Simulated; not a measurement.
## Geometry relaxation of SrHfN₂

SrHfN₂ (R-3m, 4 atoms in the cell), computed with DFT PBE, scalar-relativistic, plane waves, PAW, no spin polarisation.

The structure derives from a Materials Project entry.

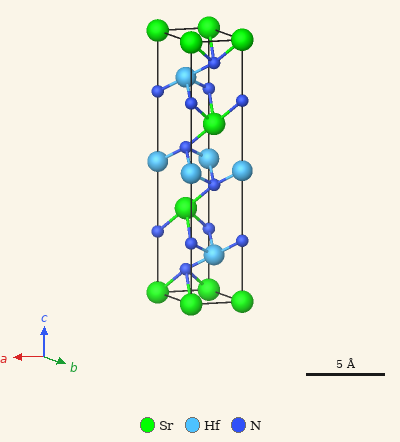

*The input geometry (ball-and-stick view of the cell 3 times as large as that of the calculation, set on its symmetry axes, seen at an oblique angle).*

Near neighbours in the crystal (not all of them lie inside the picture): Sr has 6 N at 2.64 Å; Hf has 6 N at 2.26 Å; N has 3 Hf at 2.26 Å and 3 Sr at 2.64 Å.

Summary:

- outcome: converged
- space group (tolerance 0.01 Å): R-3m (166)
- electrons treated: 46
- free energy: −20038.9522 eV
- Fermi energy: 14.488 eV
- gap on the k-point mesh: 0.32 eV
- pressure: 0.01 GPa
- final volume: 57.84 Å³
- largest force (length of the vector) at the end: 0.001 eV/Å
- final cell: a = 6.229 Å, b = 6.229 Å, c = 6.229 Å, α = 31.28°, β = 31.28°, γ = 31.28°
- hardware: 4 threads of Intel Xeon (Granite Rapids), 128 GiB of memory available, shared host
- wall time: 9.9 s (CPU time 36 s)
- peak memory: 0.71 GiB

Remarks:

Spin–orbit coupling is left out, which matters for Hf.

Input:
```yaml
crystal:
  lattice:
    - [1.6783631056, 0.9690033908, 5.9220280018]
    - [-1.6783631056, 0.9690033908, 5.9220280018]
    - [0.0, -1.9380067816, 5.9220280018]
  atoms:
    - { symbol: Sr, position: [0.0, 0.0, 0.0] }
    - { symbol: Hf, position: [0.5, 0.5, 0.5] }
    - { symbol: "N", position: [0.232632, 0.232632, 0.232632] }
    - { symbol: "N", position: [0.767368, 0.767368, 0.767368] }
basis:
  ecutwfc: 420
kpoints:
  mp_grid: { grid: [12, 12, 12] }
hamiltonian:
  xc: pbe
scf:
  occupations: { method: gaussian, width: 0.02 }
output:
  forces: true
  stress: true
  eigenvalues: true
relax:
  adjacent_minimum: "off"
  f_tol: 0.005
  max_steps: 80
  cell: { stress_tol: 0.05 }
```

Launched with:
```bash
dft run input.yaml --threads 4 --pin off --max-ram 9216MiB --backend cpu --events-out ev --progress --plain --runs-dir out
```

What the program printed:
```
basis.fft_grid_basis auto: the FFT boxes are laid along the combinations [[1, 0, -1], [0, 1, -1], [0, 0, 1]] of the cell's own vectors, 3.357, 3.357 and 6.231 Å long. The dense box has 24×24×45 points. Along the cell's own vectors, as sized, it would have 45×45×45, 3.52 times as many. Of the 12 symmetry operations that the crystal satisfies within crystal.symmetry.tolerance (time reversal apart; of a slab, those that keep its plane) the dense box along the cell's own vectors carries 12, and the one as laid loses 8 of those. basis.fft_grid_basis: typed keeps the cell's own vectors: state it where this run's energies or levels are differenced outside the engine with another run's, or held beside a run that keeps those vectors.
Engine: dft, x86_64-unknown-linux-gnu
Pseudopotentials: kind: paw
Pseudopotential: Sr, paw, valence charge 10, recommended cutoff 420 eV (normal), Sr.paw
Pseudopotential: Hf, paw, valence charge 26, recommended cutoff 420 eV (normal), Hf.paw
Pseudopotential: N, paw, valence charge 5, recommended cutoff 420 eV (normal), N.paw
Functional definition: PBE
  parameter kappa = 0.804
  parameter beta = 0.06672455060314922
  exchange = pbe_x(kappa = kappa, mu = beta*pi^2/3)
  correlation = pbe_c(beta = beta)
Crystal: 4 atoms, lattice volume = 57.787 Å³
Basis set: ecut = 420 eV, 1135 PW (Γ), FFT grids on a1−a3, a2−a3, a3, exchange–correlation on 48×48×90 points (8 copies of the dense FFT grid, shifted against one another)
Bands: 28, of which v1, the nominal top of the filled ones, is band 23 counted from 1 (22 counted from 0)
Symmetry: 12 space group operations
Space group: R-3m (ITA 166), of the structure as read, at distance tolerance 3.9e-5 Å
k-points: 189 of 1728
Non-local potential: Sr, projectors of the file, l = 0: 3, l = 1: 2, l = 2: 2
Non-local potential: Hf, projectors of the file, l = 0: 3, l = 1: 2, l = 2: 2, l = 3: 3
Non-local potential: N, projectors of the file, l = 0: 2, l = 1: 2, l = 2: 1
PAW form: soft (Blöchl's): semilocal exchange-correlation on the pseudo side does not see the compensation charge
PAW one-centre angular grid: Sr, 110 points (default); XC on 64 Gauss nodes
PAW one-centre angular grid: Hf, 590 points (default); XC on 64 Gauss nodes
PAW one-centre angular grid: N, 110 points (default); XC on 64 Gauss nodes
Initial density: superposition of atomic densities (neutral atoms: chi_scale 0, normalization atom), corrected by the library's trained network
Initial wavefunctions: pseudopotential atomic-orbital guess
Functional: x = pbe(κ = 0.804, μ = 0.2195149727645171), c = pbe(β = 0.06672455060314922)
SCF iter   1: F=—  HF=-20038.950134 eV  |F-HF|=—  |Δ(HF+E_count)|=         —  Δρ=1.99e-3  dr2=6.53e-3  ethr=1.77e-3  ⟨swp⟩=7.8  Hψ=26182  notcnv=0
preconditioner: auto → Resta (q_TF=auto, 2.627 Å⁻¹)  ε∞=4.7  [insulator: Δε(μ)=0.281 eV  Ē_g=16.394 eV  σ=0.020 eV  W_gap=1.00  n_scr=22 (ndim 8)  ℏωp=31.7 eV  f_vac=0.000  D(μ)=0.00/eV (n_scr^D=0)  ε∞_Penn≈4.7]
SCF iter   2: F=—  HF=-20038.951960 eV  |F-HF|=—  |Δ(HF+E_count)|=   1.83e-3  Δρ=1.37e-3  dr2=3.42e-3  ethr=1.42e-5  ⟨swp⟩=2.3  Hψ=10939  notcnv=0  defer=179
SCF iter   3: F=—  HF=-20038.951508 eV  |F-HF|=—  |Δ(HF+E_count)|=   4.53e-4  Δρ=1.23e-3  dr2=9.13e-4  ethr=7.43e-6  ⟨swp⟩=2.1  Hψ=8691  notcnv=0  defer=179
SCF iter   4: F=—  HF=-20038.951338 eV  |F-HF|=—  |Δ(HF+E_count)|=   1.69e-4  Δρ=3.15e-4  dr2=1.55e-4  ethr=1.99e-6  ⟨swp⟩=2.0  Hψ=7943  notcnv=0  defer=179
SCF iter   5: F=—  HF=-20038.951308 eV  |F-HF|=—  |Δ(HF+E_count)|=   3.02e-5  Δρ=9.65e-5  dr2=1.64e-5  ethr=3.37e-7  ⟨swp⟩=2.1  Hψ=6649  notcnv=0  defer=179
SCF iter   6: F=—  HF=-20038.951310 eV  |F-HF|=—  |Δ(HF+E_count)|=   1.52e-6  Δρ=5.96e-5  dr2=6.46e-6  ethr=3.57e-8  ⟨swp⟩=2.6  Hψ=9472  notcnv=0  defer=182
SCF iter   7: F=—  HF=-20038.951307 eV  |F-HF|=—  |Δ(HF+E_count)|=   2.20e-6  Δρ=1.95e-5  dr2=6.84e-7  ethr=1.40e-8  ⟨swp⟩=2.0  Hψ=7542  notcnv=0  defer=182
SCF iter   8: F=-20038.951307 eV  HF=-20038.951307 eV  |F-HF|=1.57e-8  |Δ(HF+E_count)|=   7.73e-8  Δρ=6.86e-6  dr2=2.55e-8  ethr=2.17e-10  ⟨swp⟩=8.7  Hψ=27823  notcnv=0
SCF 1 converged in 8 iterations: F = -20038.951307 eV  dr2 = 2.55e-8
  greatest PAW one-centre occupation: 0.999 electrons in one spin orbital (limit 2), on the Hf atom at site 1 (counted from 0), in its partial waves of l = 0
relax step   1: F+E_penalty+E_count = -20038.95130734 eV  Δ(F+E_penalty+E_count) = +0.000e0 eV  max|allowed force component| = 1.208e-1 eV/Å  Δτ_max = 0.0000 Å  P = +0.338 GPa  Ω = 57.787 Å³  (8 SCF iters, dr2 threshold 1.00e-7 eV, accepted)
Crystal: 4 atoms, lattice volume = 57.676 Å³
Basis set: ecut = 420 eV, 1129 PW (Γ), FFT grids on a1−a3, a2−a3, a3, exchange–correlation on 48×48×90 points (8 copies of the dense FFT grid, shifted against one another)
Initial density: handed on by an earlier stage of this run
Initial wavefunctions: those handed on with the density
iter 1 solved again at ethr=2.32e-6 eV; its pass at ethr=3.10e-3 eV (dr2=1.07e-3 eV) is discarded
SCF iter   1: F=—  HF=-20038.951279 eV  |F-HF|=—  |Δ(HF+E_count)|=         —  Δρ=7.67e-4  dr2=1.05e-3  ethr=2.32e-6  ⟨swp⟩=2.0  Hψ=29275  notcnv=0
preconditioner: auto → Resta (q_TF=auto, 2.627 Å⁻¹)  ε∞=4.7  [insulator: Δε(μ)=0.307 eV  Ē_g=16.437 eV  σ=0.020 eV  W_gap=1.00  n_scr=22 (ndim 8)  ℏωp=31.7 eV  f_vac=0.000  D(μ)=0.00/eV (n_scr^D=0)  ε∞_Penn≈4.7]
SCF iter   2: F=—  HF=-20038.951107 eV  |F-HF|=—  |Δ(HF+E_count)|=   1.72e-4  Δρ=3.53e-4  dr2=1.66e-4  ethr=2.29e-6  ⟨swp⟩=2.0  Hψ=6303  notcnv=0
SCF iter   3: F=—  HF=-20038.951086 eV  |F-HF|=—  |Δ(HF+E_count)|=   2.16e-5  Δρ=1.45e-4  dr2=1.02e-5  ethr=3.61e-7  ⟨swp⟩=2.0  Hψ=7749  notcnv=0
SCF iter   4: F=—  HF=-20038.951083 eV  |F-HF|=—  |Δ(HF+E_count)|=   2.65e-6  Δρ=5.73e-5  dr2=1.33e-6  ethr=2.22e-8  ⟨swp⟩=2.0  Hψ=8034  notcnv=0
SCF iter   5: F=-20038.951084 eV  HF=-20038.951084 eV  |F-HF|=2.69e-7  |Δ(HF+E_count)|=   8.77e-7  Δρ=2.36e-5  dr2=3.81e-7  ethr=8.70e-10  ⟨swp⟩=7.1  Hψ=25519  notcnv=0
SCF 2 converged in 5 iterations: F = -20038.951084 eV  dr2 = 3.81e-7
relax step   2: F+E_penalty+E_count = -20038.95108351 eV  Δ(F+E_penalty+E_count) = +2.238e-4 eV  max|allowed force component| = 1.379e-1 eV/Å  Δτ_max = 0.0152 Å  P = +0.268 GPa  Ω = 57.676 Å³  energy of the carried Pulay correction = +2.433e-4 eV  (5 SCF iters, dr2 threshold 4.00e-7 eV, rejected (line search))
Crystal: 4 atoms, lattice volume = 57.843 Å³
iter 1 solved again at ethr=7.70e-7 eV; its pass at ethr=3.10e-3 eV (dr2=3.54e-4 eV) is discarded
SCF iter   1: F=—  HF=-20038.952127 eV  |F-HF|=—  |Δ(HF+E_count)|=         —  Δρ=4.11e-4  dr2=3.38e-4  ethr=7.70e-7  ⟨swp⟩=2.0  Hψ=29213  notcnv=0
preconditioner: auto → Resta (q_TF=auto, 2.626 Å⁻¹)  ε∞=4.7  [insulator: Δε(μ)=0.327 eV  Ē_g=16.433 eV  σ=0.020 eV  W_gap=1.00  n_scr=22 (ndim 8)  ℏωp=31.6 eV  f_vac=0.000  D(μ)=0.00/eV (n_scr^D=0)  ε∞_Penn≈4.7]
SCF iter   2: F=—  HF=-20038.952075 eV  |F-HF|=—  |Δ(HF+E_count)|=   5.28e-5  Δρ=2.03e-4  dr2=5.65e-5  ethr=7.34e-7  ⟨swp⟩=2.0  Hψ=6234  notcnv=0
SCF iter   3: F=—  HF=-20038.952072 eV  |F-HF|=—  |Δ(HF+E_count)|=   2.75e-6  Δρ=6.12e-5  dr2=1.65e-6  ethr=1.23e-7  ⟨swp⟩=2.0  Hψ=7750  notcnv=0
SCF iter   4: F=—  HF=-20038.952067 eV  |F-HF|=—  |Δ(HF+E_count)|=   5.08e-6  Δρ=3.73e-5  dr2=5.73e-7  ethr=3.58e-9  ⟨swp⟩=2.1  Hψ=9626  notcnv=0
SCF iter   5: F=—  HF=-20038.952067 eV  |F-HF|=—  |Δ(HF+E_count)|=   3.51e-7  Δρ=1.46e-5  dr2=1.24e-7  ethr=1.25e-9  ⟨swp⟩=2.0  Hψ=9599  notcnv=0
SCF iter   6: F=—  HF=-20038.952067 eV  |F-HF|=—  |Δ(HF+E_count)|=   3.99e-8  Δρ=5.68e-6  dr2=1.19e-8  ethr=2.70e-10  ⟨swp⟩=2.0  Hψ=8127  notcnv=0
SCF iter   7: F=—  HF=-20038.952067 eV  |F-HF|=—  |Δ(HF+E_count)|=   1.94e-9  Δρ=2.52e-6  dr2=3.24e-9  ethr=2.59e-11  ⟨swp⟩=2.0  Hψ=9641  notcnv=0
SCF iter   8: F=—  HF=-20038.952067 eV  |F-HF|=—  |Δ(HF+E_count)|=  9.64e-10  Δρ=5.35e-7  dr2=1.88e-10  ethr=7.03e-12  ⟨swp⟩=2.0  Hψ=9156  notcnv=0
SCF iter   9: F=-20038.952067 eV  HF=-20038.952067 eV  |F-HF|=1.46e-11  |Δ(HF+E_count)|=  4.37e-11  Δρ=8.93e-8  dr2=5.86e-12  ethr=1.00e-12  ⟨swp⟩=5.1  Hψ=21440  notcnv=0
SCF 3 converged in 9 iterations: F = -20038.952067 eV  dr2 = 5.86e-12
relax step   3: F+E_penalty+E_count = -20038.95206699 eV  Δ(F+E_penalty+E_count) = -7.596e-4 eV  max|allowed force component| = 7.486e-4 eV/Å  Δτ_max = 0.0066 Å  P = +0.007 GPa  Ω = 57.843 Å³  energy of the carried Pulay correction = -1.217e-4 eV  (9 SCF iters, accepted)
Initial wavefunctions: pseudopotential atomic-orbital guess (no wavefunctions were taken with the density)
iter 1 solved again at ethr=2.37e-6 eV; its pass at ethr=3.10e-3 eV (dr2=1.09e-3 eV) is discarded
SCF iter   1: F=—  HF=-20038.952180 eV  |F-HF|=—  |Δ(HF+E_count)|=         —  Δρ=6.81e-6  dr2=1.10e-8  ethr=2.37e-6  ⟨swp⟩=3.2  Hψ=39593  notcnv=0
eigensolver tolerance schedule: the retry pair's looser diagonalisation over-reported the residual by 99174.65 of it (diagonalisation noise at an unbounded share of the residual, at the tolerance the schedule requests for it); recorded, not acted on — ethr = c·dr2/N_el stays at c = 1.0e-1
preconditioner: auto → Resta (q_TF=auto, 2.626 Å⁻¹)  ε∞=4.7  [insulator: Δε(μ)=0.321 eV  Ē_g=16.429 eV  σ=0.020 eV  W_gap=1.00  n_scr=22 (ndim 8)  ℏωp=31.6 eV  f_vac=0.000  D(μ)=0.00/eV (n_scr^D=0)  ε∞_Penn≈4.7]
SCF iter   2: F=—  HF=-20038.952185 eV  |F-HF|=—  |Δ(HF+E_count)|=   4.60e-6  Δρ=4.23e-6  dr2=5.63e-9  ethr=2.39e-11  ⟨swp⟩=4.2  Hψ=17079  notcnv=0
SCF iter   3: F=—  HF=-20038.952185 eV  |F-HF|=—  |Δ(HF+E_count)|=  5.89e-10  Δρ=2.51e-6  dr2=1.27e-9  ethr=1.22e-11  ⟨swp⟩=2.0  Hψ=6379  notcnv=0
SCF iter   4: F=—  HF=-20038.952185 eV  |F-HF|=—  |Δ(HF+E_count)|=   1.30e-9  Δρ=8.57e-7  dr2=1.80e-10  ethr=2.76e-12  ⟨swp⟩=2.0  Hψ=6435  notcnv=0
SCF iter   5: F=-20038.952185 eV  HF=-20038.952185 eV  |F-HF|=3.64e-12  |Δ(HF+E_count)|=  1.31e-10  Δρ=1.30e-7  dr2=6.90e-12  ethr=1.00e-12  ⟨swp⟩=4.0  Hψ=23987  notcnv=0
SCF 4 converged in 5 iterations: F = -20038.952185 eV  dr2 = 6.90e-12
relax step   4: F+E_penalty+E_count = -20038.95218487 eV  Δ(F+E_penalty+E_count) = -1.179e-4 eV  max|allowed force component| = 7.054e-4 eV/Å  Δτ_max = 0.0000 Å  P = +0.008 GPa  Ω = 57.843 Å³  stress off target by 3.63e-2 GPa  SCF on the basis re-selected at this cell (its energy is not comparable with the rows above)  (5 SCF iters)
```

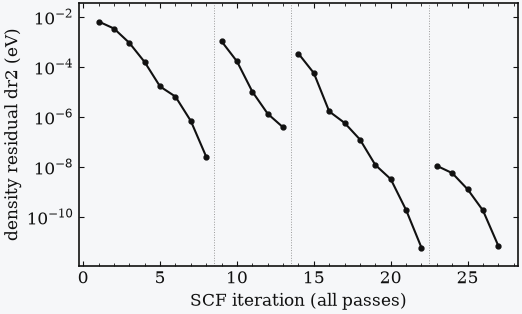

*Convergence of the self-consistent field: density residual dr2 against the SCF iteration. The dotted lines part the SCF passes of the relaxation: geometry steps, rejected trials and re-solves on a re-selected basis.*

The passes take 8, 5, 9 and 5 iterations.

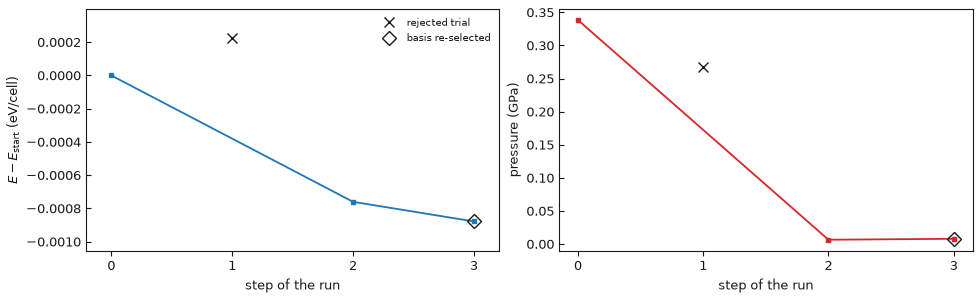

*Progress of the relaxation, step by step (the first geometry is step 0 here and step 1 in the log).*

After 2 geometry steps the energy has fallen by 0.8 meV per cell of the calculation. The largest force component goes from 0.12 to 0.00071 eV/Å. Pressure: 0.34 GPa at the start and 0.01 GPa at the end. The line search rejected the trial step at point 1 (counted from 0) and went back. The largest moves relative to the cell, 0.007 Å, are those of N3 and N4. Sr and Hf stay in place. Cell: a = b 3.357 → 3.359 Å (+0.1 %), c 17.766 → 17.759 Å (0.0 %). Volume +0.1 %. Among the contacts that change: Hf2–N3 2.265 → 2.269 Å. The space group stays R-3m (No. 166). A last SCF at the same geometry on a re-selected plane-wave basis shifts the energy by −0.1 meV per cell of the calculation. (Atoms are counted from 1 in the order of the input.)

```
basis re-selected at this cell: Δ(F+E_penalty+E_count) = -1.179e-4 eV, ΔP = +0.001 GPa vs the last step (what re-selecting the basis moved, of the pressure what is left beyond the Pulay correction that the steps carried, after the strain that the cell walked since its last selection, with what the two solves' SCF thresholds leave and, on support functions, any second-order correction that the steps lacked; it is no measure of the basis error at this ecutwfc). This SCF's stress stands 3.63e-2 GPa from its target on what of the cell is left free (relax.cell.stress_tol is 5.00e-2 GPa) and its largest allowed force component is 7.05e-4 eV/Å (relax.f_tol is 5.00e-3 eV/Å): within both
SCF converged after 5 iterations
Free energy (F): -20038.952185 eV
Harris-Foulkes:  -20038.952185 eV  (|F-HF|=3.64e-12)
Internal energy: -20038.952185 eV  (E = F + TS)
E sigma→0 (E₀):  -20038.952185 eV
Fermi energy:    14.488410 eV
--- Per-component energies (eV) ---
  E_band       = -38.620310
  E_kinetic    = 928.480686
  E_local      = -7558.859445  (includes V_loc(G=0)·N_el)
  E_nonlocal   = -950.642545
  E_hartree    = 3389.612840
  E_xc         = -595.589926
  E_vxc        = -583.790561  (∫ρ·V_xc dr)
  E_paw        = -9875.235647  (= ΣΔE_a)
  E_vpaw       = 1346.965540  (= ΣTr[D̂ρ^β])
  E_aug_tail   = 0.000182  (compensation charges beyond the density's cutoff)
  E_ewald      = -5376.718331
  E_smearing   = -0.000000  (= −TS)
  E_closure    = -0.000000  (closes the sum)
  Σ components = -20038.952185   (vs F -20038.952185, Δ=0.00e0)
--- Forces (eV/Å), atoms counted from 1 ---
  atom   1  Sr     0.00000000    -0.00000000    -0.00000000
  atom   2  Hf    -0.00000000     0.00000000     0.00000000
  atom   3  N      0.00000000     0.00000000     0.00070535
  atom   4  N     -0.00000000    -0.00000000    -0.00070535
  max |Σ_I F_I| component: 3.47e-18 eV/Å
--- Stress (GPa, compression-positive) ---
       -0.006188       0.000000      -0.000000
        0.000000      -0.006188      -0.000000
       -0.000000      -0.000000       0.036297
  P = ⅓ Tr σ = 0.0080 GPa (0.080 kbar)
--- Band table (eV; the first three rows and the last of 189) ---
  k-point 0: bands = ["-46.8746", "-19.5835", "-15.6799", "-15.3447", "-15.3447", "-2.0829", "-1.0870", "-1.0870", "0.5410", "2.5861", "3.1909", "3.2130", "3.2130", "3.2242", "3.2242", "3.2753", "3.6920", "9.8656", "11.4588", "11.4588", "14.1401", "14.3282", "14.3282", "16.7483", "17.3576", "17.3576", "17.8469", "19.7397"]
  k-point 1: bands = ["-46.8732", "-19.5703", "-15.6738", "-15.3753", "-15.3512", "-2.0525", "-1.2338", "-1.1097", "0.6865", "2.5499", "3.1923", "3.2148", "3.2156", "3.2222", "3.2238", "3.2722", "3.6367", "10.0282", "11.4842", "11.5251", "13.7624", "14.0485", "14.1540", "16.9103", "17.3570", "17.6220", "18.1865", "19.4584"]
  k-point 2: bands = ["-46.8696", "-19.5341", "-15.6571", "-15.4579", "-15.3688", "-1.9643", "-1.5820", "-1.1711", "1.0311", "2.4439", "3.1959", "3.2171", "3.2196", "3.2227", "3.2258", "3.2641", "3.5176", "10.4198", "11.5078", "11.6990", "12.7279", "13.7860", "13.8435", "16.8802", "17.7226", "18.2312", "18.6236", "19.1509"]
  k-point 188: bands = ["-46.8746", "-19.5863", "-15.6719", "-15.3447", "-15.3447", "-2.3167", "-1.0875", "-1.0875", "1.5370", "1.9555", "3.1907", "3.2123", "3.2123", "3.2239", "3.2239", "3.2753", "3.4174", "10.9109", "11.6267", "11.6267", "12.3880", "13.8771", "13.8771", "17.4310", "17.7167", "17.7167", "17.8017", "19.9378"]
--- Relaxed structure (3 steps of the walk, 2 accepted, 1 SCFs on fresh bases) ---
  F+E_penalty+E_count = -20038.95218487 eV   max|allowed force component| = 7.054e-4 eV/Å   (the final SCF, on the basis selected at the relaxed cell)
  cell:  # Å, volume = 57.8432 Å³
    - [1.6795310182477212, 0.9696776854976484, 5.919511328759513]
    - [-1.6795310182477212, 0.9696776854976484, 5.919511328759513]
    - [5.936931502053777e-20, -1.9393553709952958, 5.919511328759513]
  atoms:
    - { symbol: Sr, position: [1.5922787274419838e-35, -2.949928302228632e-35, 1.3915260952082606e-35] }
    - { symbol: Hf, position: [0.4999999999999999, 0.4999999999999999, 0.49999999999999983] }
    - { symbol: N, position: [0.2330021226859293, 0.2330021226859293, 0.2330021226859293] }
    - { symbol: N, position: [0.7669978773140707, 0.7669978773140707, 0.7669978773140707] }
```

Trajectory as extended XYZ (Å, eV, eV/Å), 4 frames, from step=1 to step=4:
```
4
Lattice="1.6784 0.9690 5.9220 -1.6784 0.9690 5.9220 0.0000 -1.9380 5.9220" Properties=species:S:1:pos:R:3:forces:R:3 step=1 energy=-20038.95131 pressure_GPa=0.34
Sr    0.0000    0.0000    0.0000    0.0000   0.0000   0.0000
Hf    0.0000    0.0000    8.8830    0.0000   0.0000   0.0000
N     0.0000    0.0000    4.1330    0.0000   0.0000   0.1208
N     0.0000    0.0000   13.6331    0.0000   0.0000  -0.1208
4
Lattice="1.6784 0.9690 5.9105 -1.6784 0.9690 5.9105 0.0000 -1.9380 5.9105" Properties=species:S:1:pos:R:3:forces:R:3 step=2 energy=-20038.95108 pressure_GPa=0.27 accepted=F
Sr    0.0000    0.0000    0.0000    0.0000   0.0000   0.0000
Hf    0.0000    0.0000    8.8658    0.0000   0.0000   0.0000
N     0.0000    0.0000    4.1401    0.0000   0.0000  -0.1379
N     0.0000    0.0000   13.5915    0.0000   0.0000   0.1379
4
Lattice="1.6795 0.9697 5.9195 -1.6795 0.9697 5.9195 0.0000 -1.9394 5.9195" Properties=species:S:1:pos:R:3:forces:R:3 step=3 energy=-20038.95207 pressure_GPa=0.01
Sr    0.0000    0.0000    0.0000    0.0000   0.0000   0.0000
Hf    0.0000    0.0000    8.8793    0.0000   0.0000   0.0000
N     0.0000    0.0000    4.1378    0.0000   0.0000   0.0007
N     0.0000    0.0000   13.6208    0.0000   0.0000  -0.0007
4
Lattice="1.6795 0.9697 5.9195 -1.6795 0.9697 5.9195 0.0000 -1.9394 5.9195" Properties=species:S:1:pos:R:3:forces:R:3 step=4 energy=-20038.95218 pressure_GPa=0.01
Sr    0.0000    0.0000    0.0000    0.0000   0.0000   0.0000
Hf    0.0000    0.0000    8.8793    0.0000   0.0000   0.0000
N     0.0000    0.0000    4.1378    0.0000   0.0000   0.0007
N     0.0000    0.0000   13.6208    0.0000   0.0000  -0.0007
```

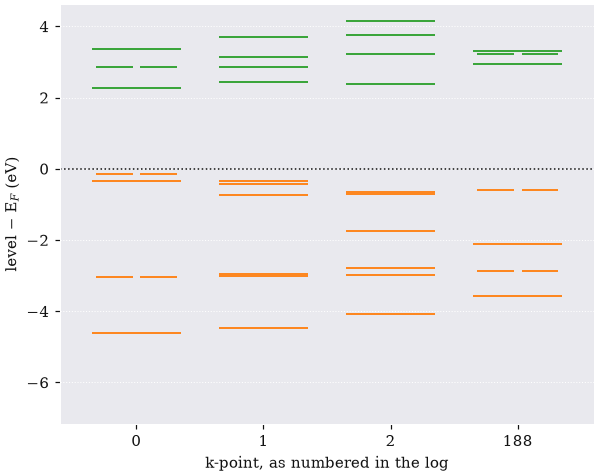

*Kohn–Sham levels near the Fermi level (dotted) at the few k-points that the log prints; levels within 0.02 eV of each other stand side by side.*

Among these points the highest filled and lowest empty levels are 2.42 eV apart; the gap on the full mesh, 0.32 eV, has an edge at a point that isn't printed.
